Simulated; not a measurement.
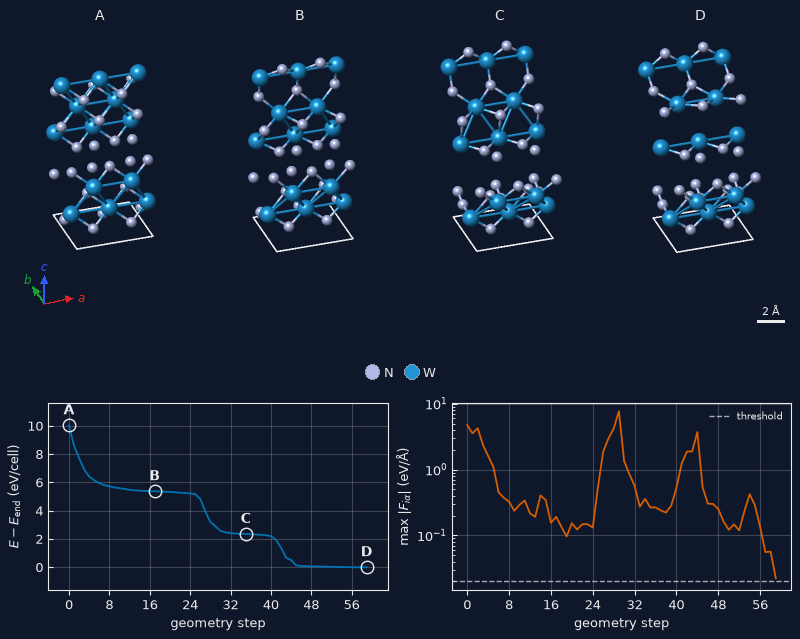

Frames of a relaxation of a slab of composition WN2 (cut from the R-3m phase), marked on the history of the run. The picture is a ball-and-stick view of the 2 × 1 repeat of the cell, outlined in the plane, without the vacuum (origin shifted), seen from a free direction.

The slab is the (0 1 2) face of WN2.

The calculation used an electronic-structure code, DFT PBEsol, scalar-relativistic, plane waves, PAW. (plane-wave cutoff 420 eV; k-point mesh 12 × 7 × 1; occupations gaussian; smearing width 0.05 eV; no spin polarisation; dipole correction; atoms relaxed in a fixed cell; force threshold 0.02 eV/Å; at most 60 steps)

Q: What happens along the run?

A: The relaxation stopped without meeting its thresholds, so the last structure isn't shown to be converged. It used up its limit of 60 steps. After 59 geometry steps the energy has fallen by 10.037 eV per cell of the calculation. The largest force component goes from 4.8 to 0.022 eV/Å. The atom that moves furthest relative to the layer's centre is an N atom (4.65 Å at 69° to the normal (+c side)). Largest moves by element: N 4.65 Å, W 3.58 Å. The lattice vectors keep their values. Among the contacts that change: N–W 6.619 → 1.861 Å, N–N 3.533 → 1.275 Å, N–W 2.015 → 4.015 Å, N–W 2.015 → 3.584 Å. New near contacts form, among them: N–N (3.53 → 1.27 Å), N–W (6.62 → 1.86 Å). Near contacts open, among them: N–W (2.01 → 2.63 Å), N–W (2.01 → 3.56 Å), N–W (2.01 → 3.58 Å), N–W (2.01 → 4.02 Å). Bond angles that change, for instance: W–N–W 95.9° → 133.1°, W–N–W 95.9° → 126.5°, W–N–W 95.9° → 124.5°. Cost: 31 min on 4 threads of Intel(R) Xeon(R) Platinum 8259CL CPU @ 2.50GHz (Skylake/Cascade Lake), on a shared host, peak memory 1.9 GiB. From step 0 to 17: an N atom moves most (2.45 Å), energy −4.661 eV per cell of the calculation. From step 17 to 35: an N atom moves most (3.16 Å), energy −3.023 eV per cell of the calculation. From step 35 to 59: an N atom moves most (1.19 Å), energy −2.352 eV per cell of the calculation.

| step | E − E(0), meV/atom | largest force component, eV/Å |
| --- | --- | --- |
| 0 | 0.00 | 4.7546 |
| 1 | -95.79 | 3.5543 |
| 2 | -154.40 | 4.2520 |
| 3 | -207.73 | 2.3859 |
| 4 | -241.41 | 1.6069 |
| 5 | -259.25 | 1.0981 |
| 6 | -272.79 | 0.4513 |
| 7 | -282.04 | 0.3730 |
| 8 | -287.65 | 0.3251 |
| 9 | -292.41 | 0.2370 |
| 10 | -296.13 | 0.2923 |
| 13 | -306.24 | 0.1917 |
| 15 | -309.18 | 0.3454 |
| 18 | -311.57 | 0.1357 |
| 20 | -313.80 | 0.1528 |
| 23 | -318.90 | 0.1484 |
| 25 | -324.20 | 0.5466 |
| 28 | -455.71 | 4.1843 |
| 31 | -504.59 | 0.8537 |
| 33 | -510.09 | 0.2733 |
| 36 | -513.29 | 0.2666 |
| 38 | -515.86 | 0.2225 |
| 41 | -538.61 | 1.2317 |
| 44 | -634.96 | 3.7183 |
| 46 | -663.32 | 0.3048 |
| 49 | -665.25 | 0.1632 |
| 51 | -666.29 | 0.1469 |
| 54 | -667.78 | 0.4223 |
| 56 | -668.82 | 0.1348 |
| 59 | -669.10 | 0.0224 |
